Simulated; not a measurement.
**Energy of CoSi2 along a shift of atoms along one path**

System: CoSi2 (Imm2, 3 atoms in the cell).
Method: DFT PBEsol, scalar-relativistic, plane waves, PAW, no spin polarisation.

The 6 runs differ only in the geometry, by a shift of atoms along one path in a fixed cell. The shift s is measured from run 4: Si3 moves along the Cartesian direction (−0.71, −0.71, 0.00), and Co1 and Si2 with it in fixed proportion. The structure derives from an entry of the Crystallography Open Database.

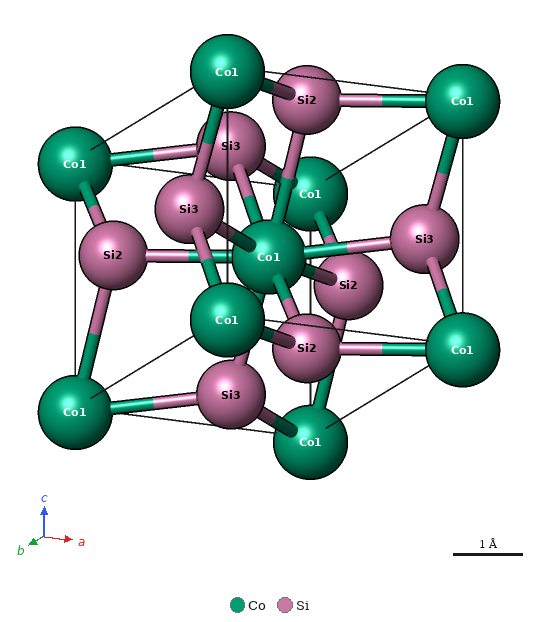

Figure 1. The structure of run 4 (ball-and-stick view of the cell 2 times as large as that of the calculation, set on its symmetry axes, seen at an oblique angle; atoms are numbered from 1 in the order of the input).

### Input of run 4
```yaml
crystal:
  lattice:
    - [0.0, 2.6562539604, 2.6562539604]
    - [2.6562539604, 0.0, 2.6562539604]
    - [2.6562539604, 2.6562539604, 0.0]
  atoms:
    - { symbol: Co, position: [0.0, 0.0, -0.0190292256] }
    - { symbol: Si, position: [0.25, 0.25, 0.2699653382] }
    - { symbol: Si, position: [0.75, 0.75, 0.7699653382] }
basis:
  ecutwfc: 420
kpoints:
  mp_grid: { grid: [16, 16, 16] }
hamiltonian:
  xc: pbesol
scf:
  occupations: { method: gaussian, width: 0.15 }
output:
  forces: true
  stress: true
  eigenvalues: true
```

Command:
```bash
dft run input.yaml --threads 2 --pin off --max-ram 5120MiB --backend cpu --events-out ev --progress --plain --runs-dir out
```

Run 3 differs from it as follows:
```diff
-    - { symbol: Co, position: [0.0, 0.0, -0.0190292256] }
-    - { symbol: Si, position: [0.25, 0.25, 0.2699653382] }
-    - { symbol: Si, position: [0.75, 0.75, 0.7699653382] }
+    - { symbol: Co, position: [0.0, 0.0, -0.0285438384] }
+    - { symbol: Si, position: [0.25, 0.25, 0.2799480073] }
+    - { symbol: Si, position: [0.75, 0.75, 0.7799480073] }
```

### Results, with one run withheld

```tsv
run	shift s of Si3 (Å)	free energy per atom, from the lowest run given (meV)	pressure (GPa)	force along the path (eV/Å)
1	−0.1500	445.08	17.32	13.599
2	−0.1125	294.24	11.93	10.610
3	−0.0375	?	?	?
4	0.0000	34.06	1.85	3.676
5	0.0375	0.00	0.45	1.795
6	0.2250	178.19	7.57	−8.014
```

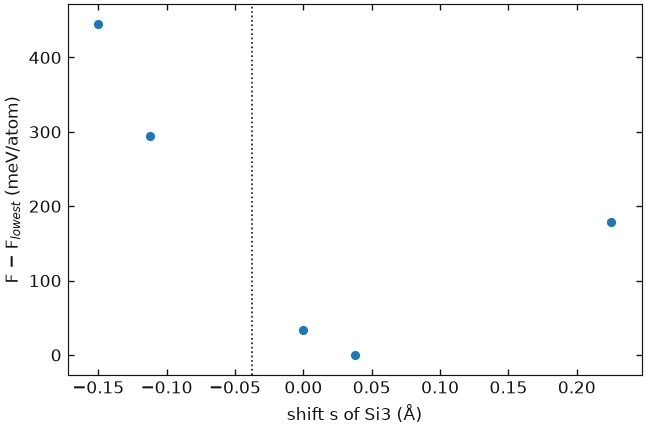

Figure 2. Free energy per atom of the runs given; the dotted line marks run 3.

What should run 3 give?

A cubic polynomial in the coordinate, fitted to the 5 runs given, misses them by at most 1.38 meV per atom. With x = s − 0.0000, it reads F = 32.684 − 1192.6 x + 9483.2 x² − 5819.5 x³ (meV per atom). At run 3 it gives 91.05 meV per atom, and the run itself gives 92.61. The slope of the fit gives a force −dF/ds of 5.785 eV/Å along the path (summed over the atoms that move), and the printed forces give 5.725 eV/Å. The fit has its minimum at s = 0.0670 Å.

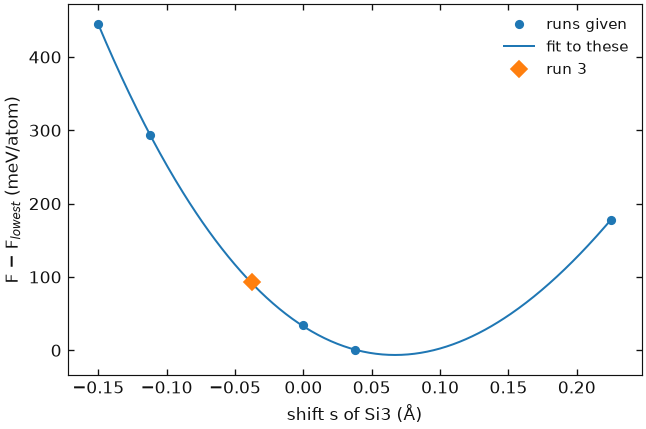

Figure 3. The fit and the withheld run.

### Output, shortened to warnings, some set-up lines, iterations and results (run 3)
```
Basis set: ecut = 420 eV, 725 PW (Γ), exchange–correlation on 54×54×54 points (8 copies of the dense FFT grid, shifted against one another)
Symmetry: 4 space group operations
k-points: 621 of 4096 (time reversal used)
Initial density: superposition of atomic densities (neutral atoms: chi_scale 0, normalization atom), corrected by the library's trained network
[...]
SCF iter   1: F=—  HF=-6337.420907 eV  |F-HF|=—  |Δ(HF+E_count)|=         —  Δρ=1.56e-2  dr2=5.99e-2  ethr=1.77e-3  ⟨swp⟩=5.0  Hψ=54332  notcnv=0
SCF iter   2: F=—  HF=-6337.415201 eV  |F-HF|=—  |Δ(HF+E_count)|=   5.71e-3  Δρ=5.05e-3  dr2=8.20e-3  ethr=2.39e-4  ⟨swp⟩=1.3  Hψ=15723  notcnv=0
SCF iter   3: F=—  HF=-6337.414532 eV  |F-HF|=—  |Δ(HF+E_count)|=   6.70e-4  Δρ=1.01e-3  dr2=6.39e-4  ethr=3.28e-5  ⟨swp⟩=1.1  Hψ=10485  notcnv=0
SCF iter   4: F=—  HF=-6337.414551 eV  |F-HF|=—  |Δ(HF+E_count)|=   1.92e-5  Δρ=3.74e-4  dr2=7.34e-5  ethr=2.56e-6  ⟨swp⟩=2.8  Hψ=16515  notcnv=0
SCF iter   5: F=—  HF=-6337.414560 eV  |F-HF|=—  |Δ(HF+E_count)|=   8.85e-6  Δρ=7.19e-5  dr2=2.43e-6  ethr=2.94e-7  ⟨swp⟩=2.3  Hψ=13401  notcnv=0
SCF iter   6: F=—  HF=-6337.414561 eV  |F-HF|=—  |Δ(HF+E_count)|=   1.09e-6  Δρ=7.84e-5  dr2=1.37e-6  ethr=9.71e-9  ⟨swp⟩=2.0  Hψ=18184  notcnv=0
SCF iter   7: F=—  HF=-6337.414561 eV  |F-HF|=—  |Δ(HF+E_count)|=   1.31e-7  Δρ=2.03e-5  dr2=1.02e-7  ethr=5.46e-9  ⟨swp⟩=2.4  Hψ=13910  notcnv=0
SCF iter   8: F=-6337.414561 eV  HF=-6337.414561 eV  |F-HF|=3.32e-9  |Δ(HF+E_count)|=   7.87e-9  Δρ=4.50e-6  dr2=4.86e-9  ethr=4.00e-10  ⟨swp⟩=4.6  Hψ=34832  notcnv=0
SCF 1 converged in 8 iterations: F = -6337.414561 eV  dr2 = 4.86e-9
SCF converged after 8 iterations
Free energy (F): -6337.414561 eV
Harris-Foulkes:  -6337.414561 eV  (|F-HF|=3.32e-9)
Internal energy: -6337.402960 eV  (E = F + TS)
E sigma→0 (E₀):  -6337.408760 eV
Entropy (-TS):   -0.011601 eV (-3.867 meV/atom)
Fermi energy:    13.187714 eV
--- Per-component energies (eV) ---
  E_band       = -277.590878
  E_kinetic    = 550.860686
  E_local      = -4081.027680  (includes V_loc(G=0)·N_el)
  E_nonlocal   = 505.011159
  E_hartree    = 1775.477204
  E_xc         = -273.134504
  E_vxc        = -306.256207  (∫ρ·V_xc dr)
  E_paw        = -2482.682918  (= ΣΔE_a)
  E_vpaw       = -497.127757  (= ΣTr[D̂ρ^β])
  E_aug_tail   = 0.000059  (compensation charges beyond the density's cutoff)
  E_ewald      = -2332.158506
  E_core_change = 0.251541  (= ΣΔE_core)
  E_smearing   = -0.011601  (= −TS)
  E_closure    = -0.000000  (closes the sum)
  Σ components = -6337.414561   (vs F -6337.414561, Δ=0.00e0)
--- Forces (eV/Å), atoms counted from 1 ---
  atom   1  Co     2.07276718     2.07276718     0.00000000
  atom   2  Si    -1.03637826    -1.03637826     0.55428776
  atom   3  Si    -1.03637826    -1.03637826    -0.55428776
  max |Σ_I F_I| component: 1.07e-5 eV/Å
--- Stress (GPa, compression-positive) ---
        3.740371       4.418485      -0.000000
        4.418485       3.740371       0.000000
       -0.000000       0.000000       5.175991
  P = ⅓ Tr σ = 4.2189 GPa (42.189 kbar)
```

Notes: The run has no spin polarisation, so a magnetic state may lie lower.

Run times: 6 timed runs behind this (PBEsol single point; inputs of 3 atoms) took 8.6 to 12 s of wall time each (median 8.7 s), on 2 threads of Intel Xeon 6975P-C (Granite Rapids). The hosts were shared, and the program was a development build.
